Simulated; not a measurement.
## Al$_{3}$Cu$_{2}$: geometry relaxation

The run: geometry relaxation of Al$_{3}$Cu$_{2}$ (5 atoms in the cell). Method and program: DFT r2SCAN, scalar-relativistic, plane waves, PAW, no spin polarisation.

The structure derives from a Materials Project entry. It belongs to a series of runs on one base structure; here: structure listed in a database for this formula (P-3m1, No. 164). Figures and captions count atoms from 1; the log counts them from 0 in places.

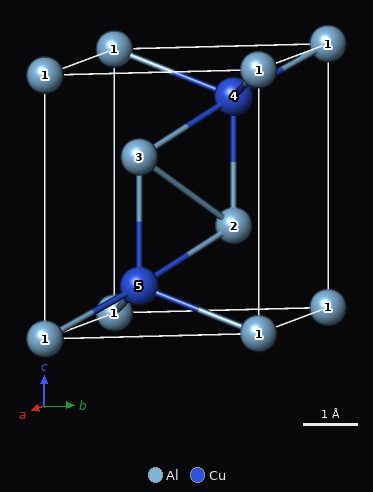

Fig. 1: The structure as given in the input (ball-and-stick view of the cell of the calculation, seen slightly off an axis; atoms are numbered from 1 in the order of the input).

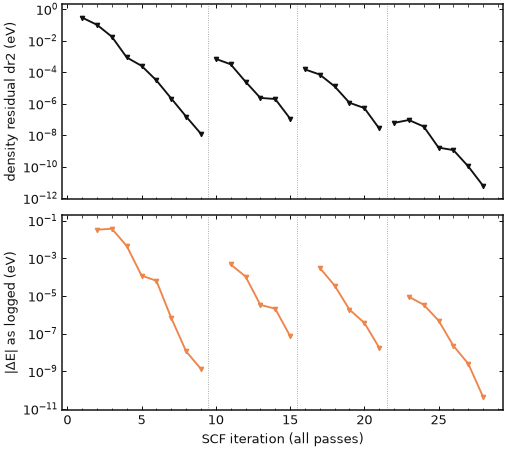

Fig. 2: Convergence of the self-consistent field: density residual dr2 and size of the energy change against the SCF iteration. The dotted lines part the SCF passes of the relaxation: geometry steps, rejected trials and re-solves on a re-selected basis. The passes take 9, 6, 6 and 7 iterations.

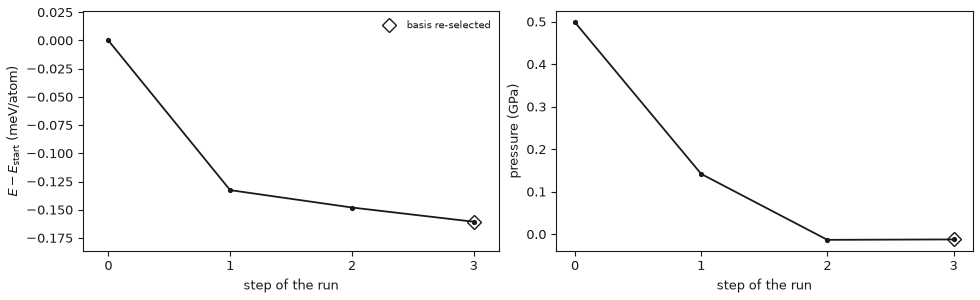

Fig. 3: Progress of the relaxation, step by step (the first geometry is step 0 here and step 1 in the log). After 2 geometry steps the energy has fallen by 0.1 meV per atom. The largest force component goes from 0.017 to 0.0055 eV/Å. The pressure goes from 0.50 to −0.01 GPa. The atoms keep their places relative to the cell (all moves are under 0.005 Å). Cell: a = b 4.092 → 4.102 Å (+0.2 %), c 4.993 → 4.990 Å (0.0 %). Volume +0.4 %. Distances before and after: Al2–Cu5 2.545 → 2.551 Å, Al1–Cu4 2.495 → 2.499 Å. The space group stays P-3m1 (No. 164). A last SCF at the same geometry on a re-selected plane-wave basis shifts the energy by next to nothing (0.0 meV per atom). (Atoms are counted from 1 in the order of the input.)

The input and output of the run follow.

## Input
```yaml
crystal:
  lattice:
    - [4.0919516368, 0.0, 0.0]
    - [-2.0459758184, 3.5437340685, 0.0]
    - [0.0, 0.0, 4.9927787]
  atoms:
    - { symbol: Al, position: [0.0, 0.0, 0.0] }
    - { symbol: Al, position: [0.33333333, 0.66666667, 0.34992535] }
    - { symbol: Al, position: [0.66666667, 0.33333333, 0.65007465] }
    - { symbol: Cu, position: [0.33333333, 0.66666667, 0.83951213] }
    - { symbol: Cu, position: [0.66666667, 0.33333333, 0.16048787] }
basis:
  ecutwfc: 500
kpoints:
  mp_grid: { grid: [12, 12, 8] }
hamiltonian:
  xc: r2scan
scf:
  occupations: { method: gaussian, width: 0.1 }
output:
  forces: true
  stress: true
  eigenvalues: true
relax:
  adjacent_minimum: "off"
  f_tol: 0.01
  max_steps: 80
  cell: { stress_tol: 0.05 }
```

Launched with:
```bash
dft run input.yaml --threads 1 --pin off --max-ram 2560MiB --backend cpu --events-out ev --progress --plain --runs-dir out
```

## The program's output
```
Engine: dft, aarch64-unknown-linux-gnu
Pseudopotentials: kind: paw
Pseudopotential: Al, paw, valence charge 3, recommended cutoff 500 eV (meta_gga), Al.paw
Pseudopotential: Cu, paw, valence charge 19, recommended cutoff 500 eV (meta_gga), Cu.paw
Functional definition: r2SCAN
  parameter k0 = 0.174
  parameter k1 = 0.065
  parameter a1 = 4.9479
  exchange = r2scan_x(k0 = k0, k1 = k1, a1 = a1)
  correlation = r2scan_c
Crystal: 5 atoms, lattice volume = 72.399 Å³
Basis set: ecut = 500 eV, 1861 PW (Γ), exchange–correlation on 120×120×160 points (64 copies of the dense FFT grid, shifted against one another)
Bands: 29, of which v1, the nominal top of the filled ones, is band 24 counted from 1 (23 counted from 0)
Symmetry: 12 space group operations
Space group: P-3m1 (ITA 164), of the structure as read, at distance tolerance 4.2e-5 Å
k-points: 131 of 1152
Non-local potential: Al, projectors of the file, l = 0: 2, l = 1: 2, l = 2: 1
Non-local potential: Cu, projectors of the file, l = 0: 3, l = 1: 2, l = 2: 3, l = 3: 1
PAW form: soft (Blöchl's): semilocal exchange-correlation on the pseudo side does not see the compensation charge
PAW frozen core: Al, regenerated for the run's functional (the file was generated under x = pbe(κ = 0.804, μ = 0.2195149727645171), c = pbe(β = 0.06672455060314922))
PAW frozen core: Cu, regenerated for the run's functional (the file was generated under x = pbe(κ = 0.804, μ = 0.2195149727645171), c = pbe(β = 0.06672455060314922))
PAW one-centre angular grid: Al, 302 points (default); XC on 160 Gauss nodes
PAW one-centre angular grid: Cu, 590 points (default); XC on 160 Gauss nodes
Initial density: superposition of atomic densities (neutral atoms: chi_scale 0, normalization atom), corrected by the library's trained network
Initial wavefunctions: pseudopotential atomic-orbital guess
Functional: x = r2scan, c = r2scan; τ floored in thin density (d = 2e-4 eV/Å³)
SCF iter   1: F=—  HF=-14884.683250 eV  |F-HF|=—  |Δ(HF+E_count)|=         —  Δρ=2.44e-2  dr2=2.90e-1  dr2_τ=1.83e-2  ethr=1.77e-3  ⟨swp⟩=6.3  Hψ=17201  notcnv=0
preconditioner: auto → Kerker (q_TF=auto, 2.539 Å⁻¹)  [metal: Δε(μ)=0.007 eV  Ē_g=8.235 eV  σ=0.100 eV  W_gap=0.04  n_scr=22 (ndim 8)  ℏωp=24.3 eV  f_vac=0.001  D(μ)=1.22/eV (n_scr^D=2)]
SCF iter   2: F=—  HF=-14884.715940 eV  |F-HF|=—  |Δ(HF+E_count)|=   3.27e-2  Δρ=1.66e-2  dr2=1.01e-1  dr2_τ=1.69e-3  ethr=6.17e-4  ⟨swp⟩=2.1  Hψ=7209  notcnv=0  defer=149
SCF iter   3: F=—  HF=-14884.679238 eV  |F-HF|=—  |Δ(HF+E_count)|=   3.67e-2  Δρ=4.81e-3  dr2=1.77e-2  dr2_τ=5.87e-5  ethr=2.15e-4  ⟨swp⟩=2.1  Hψ=6154  notcnv=0  defer=149
SCF iter   4: F=—  HF=-14884.674767 eV  |F-HF|=—  |Δ(HF+E_count)|=   4.47e-3  Δρ=1.15e-3  dr2=8.62e-4  dr2_τ=1.07e-5  ethr=3.76e-5  ⟨swp⟩=1.1  Hψ=4867  notcnv=0  defer=148
SCF iter   5: F=—  HF=-14884.674887 eV  |F-HF|=—  |Δ(HF+E_count)|=   1.20e-4  Δρ=5.57e-4  dr2=2.51e-4  dr2_τ=1.39e-6  ethr=1.83e-6  ⟨swp⟩=2.0  Hψ=5192  notcnv=0  defer=148
SCF iter   6: F=—  HF=-14884.674824 eV  |F-HF|=—  |Δ(HF+E_count)|=   6.33e-5  Δρ=2.20e-4  dr2=2.99e-5  dr2_τ=1.30e-7  ethr=5.34e-7  ⟨swp⟩=2.5  Hψ=5673  notcnv=0  defer=148
SCF iter   7: F=—  HF=-14884.674824 eV  |F-HF|=—  |Δ(HF+E_count)|=   6.76e-7  Δρ=6.79e-5  dr2=2.12e-6  dr2_τ=7.17e-9  ethr=6.37e-8  ⟨swp⟩=2.4  Hψ=5496  notcnv=0  defer=148
SCF iter   8: F=—  HF=-14884.674824 eV  |F-HF|=—  |Δ(HF+E_count)|=   1.14e-8  Δρ=1.12e-5  dr2=1.52e-7  dr2_τ=6.73e-10  ethr=4.51e-9  ⟨swp⟩=2.5  Hψ=5627  notcnv=0  defer=148
SCF iter   9: F=-14884.674824 eV  HF=-14884.674824 eV  |F-HF|=3.00e-9  |Δ(HF+E_count)|=   1.33e-9  Δρ=2.93e-6  dr2=1.22e-8  dr2_τ=5.13e-11  ethr=2.13e-10  ⟨swp⟩=8.3  Hψ=15506  notcnv=0
SCF 1 converged in 9 iterations: F = -14884.674824 eV  dr2 = 1.22e-8
  greatest PAW one-centre occupation: 1.000 electrons in one spin orbital (limit 2), on the Cu atom at site 4 (counted from 0), in its partial waves of l = 0
relax step   1: F+E_penalty+E_count = -14884.67482426 eV  Δ(F+E_penalty+E_count) = +0.000e0 eV  max|allowed force component| = 1.711e-2 eV/Å  Δτ_max = 0.0000 Å  P = +0.498 GPa  Ω = 72.399 Å³  (9 SCF iters, dr2 threshold 1.00e-7 eV, accepted)
Crystal: 5 atoms, lattice volume = 72.617 Å³
Initial density: handed on by an earlier stage of this run
Initial wavefunctions: those handed on with the density
iter 1 solved again at ethr=1.53e-6 eV; its pass at ethr=3.10e-3 eV (dr2=7.20e-4 eV) is discarded
SCF iter   1: F=—  HF=-14884.675125 eV  |F-HF|=—  |Δ(HF+E_count)|=         —  Δρ=1.18e-3  dr2=6.96e-4  dr2_τ=4.40e-4  ethr=1.53e-6  ⟨swp⟩=2.5  Hψ=18526  notcnv=0
preconditioner: auto → Kerker (q_TF=auto, 2.537 Å⁻¹)  [metal: Δε(μ)=0.016 eV  Ē_g=8.061 eV  σ=0.100 eV  W_gap=0.09  n_scr=22 (ndim 8)  ℏωp=24.3 eV  f_vac=0.001  D(μ)=1.20/eV (n_scr^D=2)]
SCF iter   2: F=—  HF=-14884.675595 eV  |F-HF|=—  |Δ(HF+E_count)|=   4.70e-4  Δρ=9.58e-4  dr2=3.16e-4  dr2_τ=4.51e-6  ethr=1.48e-6  ⟨swp⟩=2.0  Hψ=6230  notcnv=0
SCF iter   3: F=—  HF=-14884.675488 eV  |F-HF|=—  |Δ(HF+E_count)|=   1.07e-4  Δρ=1.71e-4  dr2=2.48e-5  dr2_τ=1.90e-7  ethr=6.72e-7  ⟨swp⟩=2.0  Hψ=5571  notcnv=0
SCF iter   4: F=—  HF=-14884.675485 eV  |F-HF|=—  |Δ(HF+E_count)|=   3.37e-6  Δρ=7.52e-5  dr2=2.32e-6  dr2_τ=6.85e-8  ethr=5.28e-8  ⟨swp⟩=2.0  Hψ=5213  notcnv=0
SCF iter   5: F=—  HF=-14884.675487 eV  |F-HF|=—  |Δ(HF+E_count)|=   2.08e-6  Δρ=7.19e-5  dr2=1.97e-6  dr2_τ=7.77e-9  ethr=1.06e-9  ⟨swp⟩=6.2  Hψ=17108  notcnv=0
SCF iter   6: F=-14884.675487 eV  HF=-14884.675487 eV  |F-HF|=2.79e-8  |Δ(HF+E_count)|=   7.53e-8  Δρ=1.37e-5  dr2=1.13e-7  dr2_τ=7.84e-10  ethr=1.06e-9  ⟨swp⟩=2.9  Hψ=13669  notcnv=0
SCF 2 converged in 6 iterations: F = -14884.675487 eV  dr2 = 1.13e-7
relax step   2: F+E_penalty+E_count = -14884.67548667 eV  Δ(F+E_penalty+E_count) = -6.624e-4 eV  max|allowed force component| = 1.151e-2 eV/Å  Δτ_max = 0.0011 Å  P = +0.142 GPa  Ω = 72.617 Å³  energy of the carried Pulay correction = -4.290e-5 eV  (6 SCF iters, dr2 threshold 5.00e-7 eV, accepted)
Crystal: 5 atoms, lattice volume = 72.709 Å³
iter 1 solved again at ethr=3.27e-7 eV; its pass at ethr=3.10e-3 eV (dr2=1.54e-4 eV) is discarded
SCF iter   1: F=—  HF=-14884.675294 eV  |F-HF|=—  |Δ(HF+E_count)|=         —  Δρ=5.58e-4  dr2=1.50e-4  dr2_τ=3.48e-4  ethr=3.27e-7  ⟨swp⟩=3.0  Hψ=18425  notcnv=0
preconditioner: auto → Kerker (q_TF=auto, 2.537 Å⁻¹)  [metal: Δε(μ)=0.001 eV  Ē_g=8.047 eV  σ=0.100 eV  W_gap=0.01  n_scr=22 (ndim 8)  ℏωp=24.2 eV  f_vac=0.001  D(μ)=1.20/eV (n_scr^D=2)]
SCF iter   2: F=—  HF=-14884.675602 eV  |F-HF|=—  |Δ(HF+E_count)|=   3.08e-4  Δρ=4.38e-4  dr2=7.04e-5  dr2_τ=1.04e-6  ethr=3.18e-7  ⟨swp⟩=2.0  Hψ=6865  notcnv=0
SCF iter   3: F=—  HF=-14884.675566 eV  |F-HF|=—  |Δ(HF+E_count)|=   3.57e-5  Δρ=1.29e-4  dr2=1.25e-5  dr2_τ=8.67e-8  ethr=1.50e-7  ⟨swp⟩=2.0  Hψ=5508  notcnv=0
SCF iter   4: F=—  HF=-14884.675564 eV  |F-HF|=—  |Δ(HF+E_count)|=   1.88e-6  Δρ=5.07e-5  dr2=1.14e-6  dr2_τ=6.48e-8  ethr=2.66e-8  ⟨swp⟩=2.2  Hψ=5840  notcnv=0
SCF iter   5: F=—  HF=-14884.675564 eV  |F-HF|=—  |Δ(HF+E_count)|=   3.74e-7  Δρ=3.35e-5  dr2=5.27e-7  dr2_τ=2.50e-9  ethr=2.42e-9  ⟨swp⟩=2.1  Hψ=6868  notcnv=0
SCF iter   6: F=-14884.675564 eV  HF=-14884.675564 eV  |F-HF|=7.37e-9  |Δ(HF+E_count)|=   1.81e-8  Δρ=5.28e-6  dr2=2.68e-8  dr2_τ=2.52e-10  ethr=2.13e-10  ⟨swp⟩=3.0  Hψ=14576  notcnv=0
SCF 3 converged in 6 iterations: F = -14884.675564 eV  dr2 = 2.68e-8
relax step   3: F+E_penalty+E_count = -14884.67556445 eV  Δ(F+E_penalty+E_count) = -7.777e-5 eV  max|allowed force component| = 5.558e-3 eV/Å  Δτ_max = 0.0015 Å  P = -0.013 GPa  Ω = 72.709 Å³  energy of the carried Pulay correction = -6.112e-5 eV  (6 SCF iters, dr2 threshold 1.00e-7 eV, accepted)
Initial wavefunctions: pseudopotential atomic-orbital guess (no wavefunctions were taken with the density)
iter 1 solved again at ethr=9.57e-8 eV; its pass at ethr=3.10e-3 eV (dr2=4.50e-5 eV) is discarded
SCF iter   1: F=—  HF=-14884.675614 eV  |F-HF|=—  |Δ(HF+E_count)|=         —  Δρ=5.04e-5  dr2=6.00e-8  dr2_τ=1.21e-8  ethr=9.57e-8  ⟨swp⟩=3.1  Hψ=27110  notcnv=0
preconditioner: auto → Kerker (q_TF=auto, 2.537 Å⁻¹)  [metal: Δε(μ)=0.001 eV  Ē_g=8.043 eV  σ=0.100 eV  W_gap=0.01  n_scr=22 (ndim 8)  ℏωp=24.2 eV  f_vac=0.001  D(μ)=1.20/eV (n_scr^D=2)]
SCF iter   2: F=—  HF=-14884.675623 eV  |F-HF|=—  |Δ(HF+E_count)|=   9.09e-6  Δρ=2.85e-5  dr2=9.16e-8  dr2_τ=5.88e-8  ethr=1.28e-10  ⟨swp⟩=2.6  Hψ=7416  notcnv=0
SCF iter   3: F=—  HF=-14884.675626 eV  |F-HF|=—  |Δ(HF+E_count)|=   3.39e-6  Δρ=1.29e-5  dr2=3.53e-8  dr2_τ=8.50e-9  ethr=1.28e-10  ⟨swp⟩=2.0  Hψ=5878  notcnv=0
SCF iter   4: F=—  HF=-14884.675627 eV  |F-HF|=—  |Δ(HF+E_count)|=   4.96e-7  Δρ=2.35e-6  dr2=1.62e-9  dr2_τ=3.76e-10  ethr=7.50e-11  ⟨swp⟩=2.0  Hψ=5733  notcnv=0
SCF iter   5: F=—  HF=-14884.675627 eV  |F-HF|=—  |Δ(HF+E_count)|=   2.25e-8  Δρ=1.43e-6  dr2=1.13e-9  dr2_τ=4.39e-11  ethr=3.45e-12  ⟨swp⟩=2.0  Hψ=5784  notcnv=0
SCF iter   6: F=—  HF=-14884.675627 eV  |F-HF|=—  |Δ(HF+E_count)|=   2.53e-9  Δρ=4.97e-7  dr2=1.04e-10  dr2_τ=1.22e-12  ethr=2.40e-12  ⟨swp⟩=2.0  Hψ=5675  notcnv=0
SCF iter   7: F=-14884.675627 eV  HF=-14884.675627 eV  |F-HF|=3.64e-12  |Δ(HF+E_count)|=  4.37e-11  Δρ=9.15e-8  dr2=6.11e-12  dr2_τ=1.09e-13  ethr=1.00e-12  ⟨swp⟩=4.2  Hψ=12648  notcnv=0
SCF 4 converged in 7 iterations: F = -14884.675627 eV  dr2 = 6.11e-12
relax step   4: F+E_penalty+E_count = -14884.67562699 eV  Δ(F+E_penalty+E_count) = -6.255e-5 eV  max|allowed force component| = 5.474e-3 eV/Å  Δτ_max = 0.0000 Å  P = -0.012 GPa  Ω = 72.709 Å³  stress off target by 2.30e-2 GPa  SCF on the basis re-selected at this cell (its energy is not comparable with the rows above)  (7 SCF iters)
basis re-selected at this cell: Δ(F+E_penalty+E_count) = -6.255e-5 eV, ΔP = +0.001 GPa vs the last step (what re-selecting the basis moved, of the pressure what is left beyond the Pulay correction that the steps carried, after the strain that the cell walked since its last selection, with what the two solves' SCF thresholds leave and, on support functions, any second-order correction that the steps lacked; it is no measure of the basis error at this ecutwfc). This SCF's stress stands 2.30e-2 GPa from its target on what of the cell is left free (relax.cell.stress_tol is 5.00e-2 GPa) and its largest allowed force component is 5.47e-3 eV/Å (relax.f_tol is 1.00e-2 eV/Å): within both
SCF converged after 7 iterations
Free energy (F): -14884.675627 eV
Harris-Foulkes:  -14884.675627 eV  (|F-HF|=3.64e-12)
Internal energy: -14884.669626 eV  (E = F + TS)
E sigma→0 (E₀):  -14884.672626 eV
Entropy (-TS):   -0.006001 eV (-1.200 meV/atom)
Fermi energy:    11.266950 eV
--- Per-component energies (eV) ---
  E_band       = -985.329634
  E_kinetic    = 670.933996
  E_local      = -11642.787643  (includes V_loc(G=0)·N_el)
  E_nonlocal   = 806.527322
  E_hartree    = 5239.403089
  E_xc         = -280.830209
  E_vxc        = -348.457436  (∫ρ·V_xc dr)
  E_paw        = -4765.111609  (= ΣΔE_a)
  E_vpaw       = -973.090057  (= ΣTr[D̂ρ^β])
  E_aug_tail   = 0.000287  (compensation charges beyond the density's cutoff)
  E_vtau       = 22.737855  (kinetic-family band-sum trace: ∫τ·v_τ [+ j·A + Jᵃ·Aᵃ] dr)
  E_ewald      = -4912.022318
  E_core_change = -0.782540  (= ΣΔE_core)
  E_smearing   = -0.006001  (= −TS)
  E_closure    = 0.000000  (closes the sum)
  Σ components = -14884.675627   (vs F -14884.675627, Δ=0.00e0)
--- Forces (eV/Å), atoms counted from 1 ---
  atom   1  Al    -0.00000000     0.00000000     0.00000000
  atom   2  Al    -0.00000000     0.00000000     0.00128477
  atom   3  Al    -0.00000000    -0.00000000    -0.00128477
  atom   4  Cu    -0.00000000     0.00000000     0.00547423
  atom   5  Cu     0.00000000    -0.00000000    -0.00547423
  max |Σ_I F_I| component: 1.50e-17 eV/Å
--- Stress (GPa, compression-positive) ---
       -0.006813       0.000000      -0.000000
        0.000000      -0.006813       0.000000
       -0.000000       0.000000      -0.023025
  P = ⅓ Tr σ = -0.0122 GPa (-0.122 kbar)
--- Band table (eV; the first three rows and the last of 131) ---
  k-point 0: bands = ["-106.9657", "-106.9644", "-62.7750", "-62.7690", "-62.7653", "-62.7653", "-62.7585", "-62.7585", "-0.6023", "4.5467", "5.1148", "5.7324", "5.7324", "6.0998", "6.0998", "6.6273", "6.6273", "7.0018", "7.0018", "7.4876", "7.4990", "11.0100", "11.0100", "12.6398", "12.6398", "14.1091", "14.6160", "16.9450", "16.9450"]
  k-point 1: bands = ["-106.9657", "-106.9644", "-62.7750", "-62.7690", "-62.7653", "-62.7653", "-62.7585", "-62.7585", "-0.5087", "3.9205", "5.3700", "5.7183", "5.7183", "6.0910", "6.0910", "6.6497", "6.6497", "6.9964", "7.0024", "7.0024", "8.5436", "11.1164", "11.1164", "12.6921", "12.6921", "14.1351", "14.6654", "16.0000", "16.0000"]
  k-point 2: bands = ["-106.9657", "-106.9644", "-62.7749", "-62.7690", "-62.7653", "-62.7653", "-62.7585", "-62.7585", "-0.2345", "2.9468", "5.5567", "5.6871", "5.6871", "6.0681", "6.0681", "6.7096", "6.7096", "6.8186", "6.9970", "6.9970", "10.0424", "11.4292", "11.4292", "12.8294", "12.8294", "14.2044", "14.7993", "14.8811", "14.8811"]
  k-point 130: bands = ["-106.9650", "-106.9650", "-62.7735", "-62.7735", "-62.7663", "-62.7605", "-62.7605", "-62.7576", "4.1469", "4.2439", "4.2439", "4.6735", "4.6735", "5.5529", "6.3346", "6.3346", "6.3419", "6.7210", "6.9886", "6.9886", "7.2894", "7.3333", "7.3333", "8.7514", "16.2765", "16.6326", "16.6326", "17.5915", "17.5915"]
--- Relaxed structure (3 steps of the walk, 3 accepted, 1 SCFs on fresh bases) ---
  F+E_penalty+E_count = -14884.67562699 eV   max|allowed force component| = 5.474e-3 eV/Å   (the final SCF, on the basis selected at the relaxed cell)
  cell:  # Å, volume = 72.7094 Å³
    - [4.101693248719788, -7.563445087532724e-34, 5.754248731998852e-19]
    - [-2.050846624359894, 3.552170551922459, -2.8771243659994323e-19]
    - [7.02102396454497e-19, -1.7303452094922931e-34, 4.990378474775003]
  atoms:
    - { symbol: Al, position: [-2.8062102620578023e-36, -9.057912299813882e-37, -3.622271631530685e-71] }
    - { symbol: Al, position: [0.33333333333333326, 0.6666666666666665, 0.3500982579623912] }
    - { symbol: Al, position: [0.6666666666666666, 0.33333333333333326, 0.6499017420376089] }
    - { symbol: Cu, position: [0.33333333333333326, 0.6666666666666665, 0.8400380847182229] }
    - { symbol: Cu, position: [0.6666666666666666, 0.33333333333333326, 0.15996191528177686] }
```

## Trajectory as extended XYZ (Å, eV, eV/Å), 4 frames, from step=1 to step=4
```
5
Lattice="4.0920 0.0000 0.0000 -2.0460 3.5437 0.0000 0.0000 0.0000 4.9928" Properties=species:S:1:pos:R:3:forces:R:3 step=1 energy=-14884.67482 pressure_GPa=0.50
Al    0.0000    0.0000    0.0000    0.0000   0.0000   0.0000
Al    0.0000    2.3625    1.7471    0.0000   0.0000   0.0021
Al    2.0460    1.1812    3.2457    0.0000   0.0000  -0.0021
Cu    0.0000    2.3625    4.1915    0.0000   0.0000   0.0171
Cu    2.0460    1.1812    0.8013    0.0000   0.0000  -0.0171
5
Lattice="4.0988 0.0000 0.0000 -2.0494 3.5497 0.0000 0.0000 0.0000 4.9910" Properties=species:S:1:pos:R:3:forces:R:3 step=2 energy=-14884.67549 pressure_GPa=0.14
Al    0.0000    0.0000    0.0000    0.0000   0.0000   0.0000
Al    0.0000    2.3664    1.7463    0.0000   0.0000   0.0078
Al    2.0494    1.1832    3.2447    0.0000   0.0000  -0.0078
Cu    0.0000    2.3664    4.1912    0.0000   0.0000   0.0115
Cu    2.0494    1.1832    0.7999    0.0000   0.0000  -0.0115
5
Lattice="4.1017 0.0000 0.0000 -2.0508 3.5522 0.0000 0.0000 0.0000 4.9904" Properties=species:S:1:pos:R:3:forces:R:3 step=3 energy=-14884.67556 pressure_GPa=-0.01
Al    0.0000    0.0000    0.0000    0.0000   0.0000   0.0000
Al    0.0000    2.3681    1.7471    0.0000   0.0000   0.0013
Al    2.0508    1.1841    3.2433    0.0000   0.0000  -0.0013
Cu    0.0000    2.3681    4.1921    0.0000   0.0000   0.0056
Cu    2.0508    1.1841    0.7983    0.0000   0.0000  -0.0056
5
Lattice="4.1017 0.0000 0.0000 -2.0508 3.5522 0.0000 0.0000 0.0000 4.9904" Properties=species:S:1:pos:R:3:forces:R:3 step=4 energy=-14884.67563 pressure_GPa=-0.01
Al    0.0000    0.0000    0.0000    0.0000   0.0000   0.0000
Al    0.0000    2.3681    1.7471    0.0000   0.0000   0.0013
Al    2.0508    1.1841    3.2433    0.0000   0.0000  -0.0013
Cu    0.0000    2.3681    4.1921    0.0000   0.0000   0.0055
Cu    2.0508    1.1841    0.7983    0.0000   0.0000  -0.0055
```

## Summary

- outcome: converged
- space group (tolerance 0.01 Å): P-3m1 (164)
- electrons treated: 47
- free energy: −14884.6756 eV
- Fermi energy: 11.267 eV
- gap on the k-point mesh: none (metallic)
- pressure: −0.01 GPa
- final volume: 72.71 Å³
- largest force (length of the vector) at the end: 0.005 eV/Å
- final cell: a = 4.102 Å, b = 4.102 Å, c = 4.990 Å, α = 90.00°, β = 90.00°, γ = 120.00°
- hardware: 1 thread of Arm Neoverse V2, 24 GiB of memory available, shared host
- wall time: 2.1 min
- peak memory: 0.69 GiB
